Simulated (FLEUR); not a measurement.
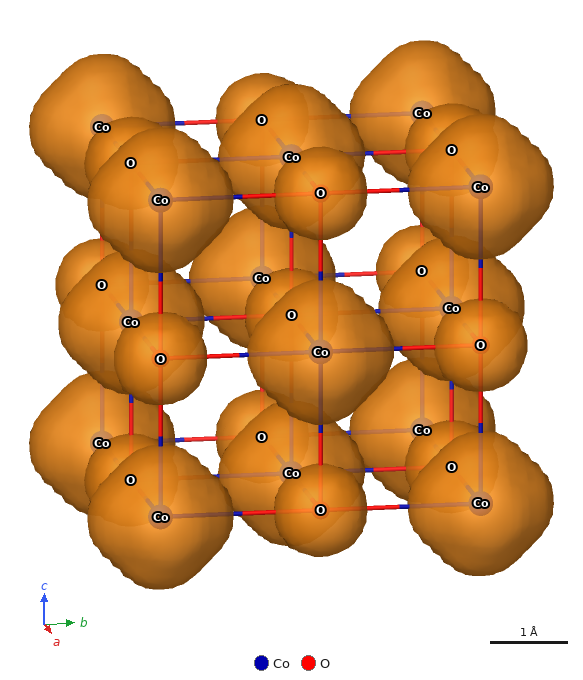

The picture shows: CoO. Isosurfaces of the magnetisation density (up minus down) at +0.1 (orange) and −0.1 e/Å³ (purple), seen slightly off an axis. Sticks mark near contacts.

Space group Fm-3m; spin-polarised.

Computed with Kohn-Sham DFT of a periodic cell, PBEsol, all-electron (FLEUR).

```
CELL_PARAMETERS angstrom
4.26300 0.00000 0.00000
0.00000 4.26300 0.00000
0.00000 0.00000 4.26300
ATOMIC_POSITIONS crystal
Co 0.00000 0.00000 0.00000
Co 0.50000 0.50000 0.00000
Co 0.50000 0.00000 0.50000
Co 0.00000 0.50000 0.50000
O 0.50000 0.00000 0.00000
O 0.00000 0.50000 0.00000
O 0.00000 0.00000 0.50000
O 0.50000 0.50000 0.50000
```

> Which atoms carry the moments, and with what signs?

The spin density sits on Co: +2.6 μB (×4) in one cell of 8 atoms, with smaller moments on other sites: O (up to +0.32 μB): parallel moments, as they must be, since the calculation's own cell holds one magnetic site. The cell of the calculation (2 atoms) carries 3.0 μB of net spin moment.

Timing: a run of the PBEsol single point behind this (2 atoms in its input) took 2.9 min on one thread of Arm Neoverse V1. Command: `inpgen -f crystal.txt -profile fastHighL; fleur_MPI`. The host was shared with other jobs, which can slow a run.
